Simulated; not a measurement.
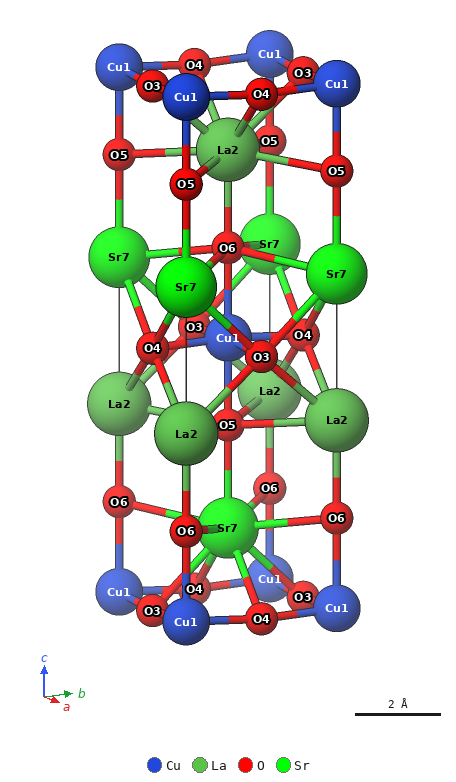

Fig. 1: The input geometry (ball-and-stick view of the cell 2 times as large as that of the calculation, set on its symmetry axes, seen slightly off an axis; atoms are numbered from 1 in the order of the input). An atom can appear more than once, as a periodic image.

Single-point calculation of SrLaCuO4 (part 1 of 2)

- system: SrLaCuO4 (7 atoms in the cell)
- method: DFT PBEsol, scalar-relativistic, plane waves, PAW, spin-polarised

The structure derives from a Materials Project entry. Figures and captions count atoms from 1; the log counts them from 0 in places.

### The input
```yaml
crystal:
  lattice:
    - [-1.94134116, 1.94134116, 6.30434391]
    - [1.94134116, -1.94134116, 6.30434391]
    - [1.94134116, 1.94134116, -6.30434391]
  atoms:
    - { symbol: Cu, position: [0.001915, 0.001915, 0.0], spin: 2.0 }
    - { symbol: La, position: [0.360233, 0.360233, 0.0] }
    - { symbol: O, position: [0.994443, 0.494443, 0.5] }
    - { symbol: O, position: [0.494443, 0.994443, 0.5] }
    - { symbol: O, position: [0.835497, 0.835497, 0.0] }
    - { symbol: O, position: [0.173851, 0.173851, 0.0] }
    - { symbol: Sr, position: [0.639618, 0.639618, 0.0] }
basis:
  ecutwfc: 420
kpoints:
  mp_grid: { grid: [6, 6, 6] }
hamiltonian:
  xc: pbesol
scf:
  occupations: { method: gaussian, width: 0.1 }
  lower_state_search: "off"
output:
  forces: true
  stress: true
  eigenvalues: true
  populations: true
magnetization:
  spin_polarized: true
```

Launch command:
```bash
dft run input.yaml --threads 8 --pin off --max-ram 14336MiB --backend cpu --events-out ev --progress --plain --runs-dir out
```

### Output
```
basis.fft_grid_basis auto: the FFT boxes are laid along the combinations [[1, 0, 1], [0, 1, 1], [0, 0, 1]] of the cell's own vectors, 3.883, 3.883 and 6.876 Å long. The dense box has 27×27×48 points. Along the cell's own vectors, as sized, it would have 48×48×48, 3.16 times as many. Of the 8 symmetry operations that the crystal satisfies within crystal.symmetry.tolerance (time reversal apart; of a slab, those that keep its plane) the dense box along the cell's own vectors carries 8, and the one as laid loses 6 of those. basis.fft_grid_basis: typed keeps the cell's own vectors: state it where this run's energies or levels are differenced outside the engine with another run's, or held beside a run that keeps those vectors.
La: projections on atomic orbitals take those of the free atom [Kr 4d10] 4f0 5s2 5p6 5d1 6s2, of charge +0.00 (hamiltonian.pseudopotentials.projection_atoms); the dataset's partial waves leave at most 1.9e-5 of an orbital's norm unspanned inside its sphere
Engine: dft, x86_64-unknown-linux-gnu
Pseudopotentials: kind: paw
Pseudopotential: Cu, paw, valence charge 19, recommended cutoff 420 eV (normal), Cu.paw
Pseudopotential: La, paw, valence charge 11, recommended cutoff 420 eV (normal), La.paw
Pseudopotential: O, paw, valence charge 6, recommended cutoff 420 eV (normal), O.paw
Pseudopotential: Sr, paw, valence charge 10, recommended cutoff 420 eV (normal), Sr.paw
Functional definition: PBEsol
  exchange = pbesol_x
  correlation = pbesol_c
Crystal: 7 atoms, lattice volume = 95.039 Å³
Basis set: ecut = 420 eV, 1905 PW (Γ), FFT grids on a1+a3, a2+a3, a3, exchange–correlation on 54×54×96 points (8 copies of the dense FFT grid, shifted against one another)
Bands: 40, of which v1, the nominal top of the filled ones, is band 32 counted from 1 (31 counted from 0)
Symmetry: 8 space group operations
Space group: I4mm (ITA 107), of the structure as read, at distance tolerance 4.6e-5 Å
Magnetic group: BNS 107.227 (UNI 887), of the structure as read, at distance tolerance 4.6e-5 Å
k-points: 30 of 216 (time reversal used)
Non-local potential: Cu, projectors of the file, l = 0: 3, l = 1: 2, l = 2: 3, l = 3: 1
Non-local potential: La, projectors of the file, l = 0: 3, l = 1: 2, l = 2: 2, l = 3: 3
Non-local potential: O, projectors of the file, l = 0: 2, l = 1: 2, l = 2: 1
Non-local potential: Sr, projectors of the file, l = 0: 3, l = 1: 2, l = 2: 2
PAW form: soft (Blöchl's): semilocal exchange-correlation on the pseudo side does not see the compensation charge
PAW frozen core: Cu, regenerated for the run's functional, and the local potential with it (the file was generated under x = pbe(κ = 0.804, μ = 0.2195149727645171), c = pbe(β = 0.06672455060314922))
PAW frozen core: La, regenerated for the run's functional, and the local potential with it (the file was generated under x = pbe(κ = 0.804, μ = 0.2195149727645171), c = pbe(β = 0.06672455060314922))
PAW frozen core: O, regenerated for the run's functional, and the local potential with it (the file was generated under x = pbe(κ = 0.804, μ = 0.2195149727645171), c = pbe(β = 0.06672455060314922))
PAW frozen core: Sr, regenerated for the run's functional, and the local potential with it (the file was generated under x = pbe(κ = 0.804, μ = 0.2195149727645171), c = pbe(β = 0.06672455060314922))
PAW one-centre angular grid: Cu, 590 points (default); XC on 64 Gauss nodes
PAW one-centre angular grid: La, 590 points (default); XC on 64 Gauss nodes
PAW one-centre angular grid: O, 110 points (default); XC on 64 Gauss nodes
PAW one-centre angular grid: Sr, 110 points (default); XC on 64 Gauss nodes
Initial density: superposition of atomic densities (chi_scale 0.1, normalization cell, long waves kept (reshape's long-wave potential 0.09 eV rms))
Starting moments: Σ|m| = 2 μB on 1 of 7 sites
Initial wavefunctions: pseudopotential atomic-orbital guess
Functional: x = pbesol(κ = 0.804, μ = 0.12345679012345678), c = pbesol(β = 0.046)
```

Timing: the PBEsol single point behind this (7 atoms in its input) took 7.1 s (wall time) on 8 threads of Intel Xeon Platinum 8488C (Sapphire Rapids), with a peak memory of 0.68 GiB. The host was shared with other jobs. The program was a development build.
